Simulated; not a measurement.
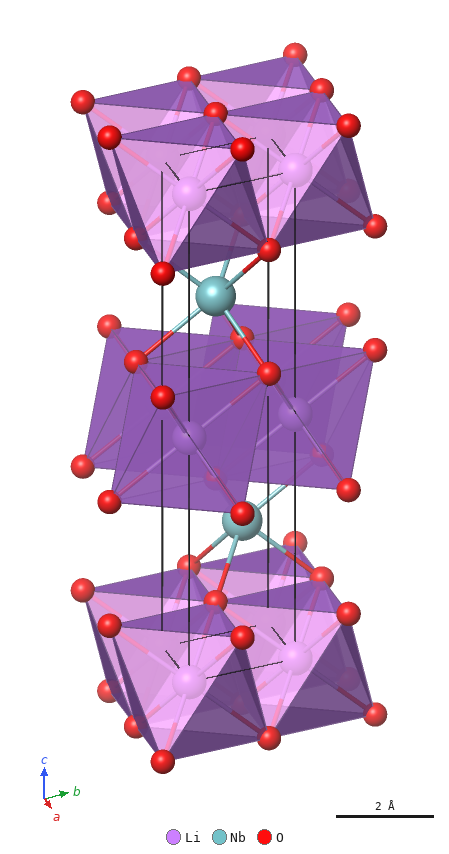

Structure drawing (polyhedral), viewed slightly off an axis. The lines enclose the conventional unit cell; boundary atoms appear with their images. Some neighbours outside the box are added. Cell: a = 2.903 Å, b = 2.903 Å, c = 10.435 Å, α = 90.00°, β = 90.00°, γ = 120.00°.

Summary of the structure:

The stoichiometry is LiNbO₂. Space group: P6_3/mmc (No. 194). Lattice: primitive hexagonal. With Z = 2, the cell contains 2 Li, 2 Nb, 4 O. The polyhedra are LiO6 octahedra; they share edges. Li bonds to six O in an octahedral arrangement at about 2.1 Å. Around each Nb lie six Nb and six O (about 2.9 Å to Nb, 2.1 Å to O). Each O is bonded to three Li and three Nb in an octahedral arrangement (about 2.1 Å to Li, 2.1 Å to Nb). With all bonds counted the structure is a three-dimensional framework. Leaving out the bonds to Li, what remains is NbO2 layers parallel to (001).

Its origin is a structure as deposited in the Crystallography Open Database. Earlier steps of the study may have refined or changed the cell and positions. A calculation with the program used it as input.

Timing: the r2SCAN single point behind this (16 atoms in its input) took 18 s of wall time on 2 threads of AMD EPYC 9R45 (Zen 5), with a peak memory of 1.4 GiB. Launch command: `dft run input.yaml --threads 2 --pin off --max-ram 5120MiB --backend cpu --events-out ev --progress --plain --runs-dir out`. The host was shared, and the program was a development build.
